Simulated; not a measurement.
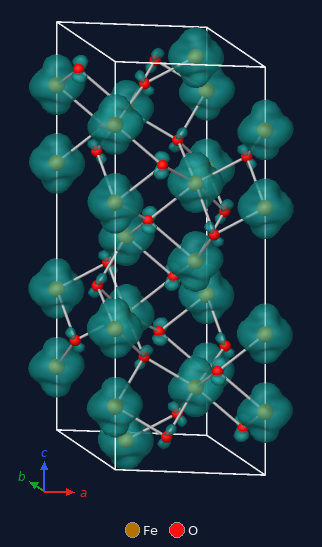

Figure. Fe2O3. Isosurfaces of the magnetisation density (up minus down) at +0.08 (teal) and −0.08 e/Å³ (pink), seen slightly off an axis. Sticks mark near contacts.

Space group R-3c; changed on purpose from its base cell (volume × 0.94, shape and atoms relaxed); computed pressure about 21 GPa in this cell; spin-polarised.

All numbers below come from an electronic-structure code, DFT PBEsol, scalar-relativistic, plane waves, PAW.

```
CELL_PARAMETERS angstrom
4.59722 0.00000 0.00000
-2.29861 3.98131 0.00000
0.00000 0.00000 12.94510
ATOMIC_POSITIONS crystal
Fe 0.66667 0.33333 0.17841
Fe 0.33333 0.66667 0.51174
Fe 0.00000 0.00000 0.84507
Fe 0.33333 0.66667 0.32159
Fe 0.00000 0.00000 0.65493
Fe 0.66667 0.33333 0.98826
Fe 0.00000 0.00000 0.15493
Fe 0.66667 0.33333 0.48826
Fe 0.33333 0.66667 0.82159
Fe 0.33333 0.66667 0.01174
Fe 0.00000 0.00000 0.34507
Fe 0.66667 0.33333 0.67841
O 0.98290 0.33333 0.08333
O 0.64957 0.66667 0.41667
O 0.31624 0.00000 0.75000
O 0.66667 0.64957 0.08333
O 0.33333 0.98290 0.41667
O 0.00000 0.31624 0.75000
O 0.35043 0.01710 0.08333
O 0.01710 0.35043 0.41667
O 0.68376 0.68376 0.75000
O 0.68376 0.00000 0.25000
O 0.35043 0.33333 0.58333
O 0.01710 0.66667 0.91667
O 0.00000 0.68376 0.25000
O 0.66667 0.01710 0.58333
O 0.33333 0.35043 0.91667
O 0.31624 0.31624 0.25000
O 0.98290 0.64957 0.58333
O 0.64957 0.98290 0.91667
```

### Where is the spin, and how is it ordered?

The largest spin moments sit on Fe: +0.8 μB (×12) in one cell of 30 atoms: parallel moments (a ferromagnetic arrangement) in this solution. The cell of the calculation (10 atoms) carries 4.0 μB of net spin moment. Only one sign reaches the isovalue.

Time and hardware: a run of the PBEsol fixed-volume relaxation behind this (10 atoms in its input) took 2.3 min of wall time on 2 threads of AMD EPYC 9R45 (Zen 5), with a peak memory of 1.5 GiB. The command was `dft run input.yaml --threads 2 --pin off --max-ram 5120MiB --backend cpu --events-out ev --progress --plain --runs-dir out`. The host was shared, and the program was a development build.
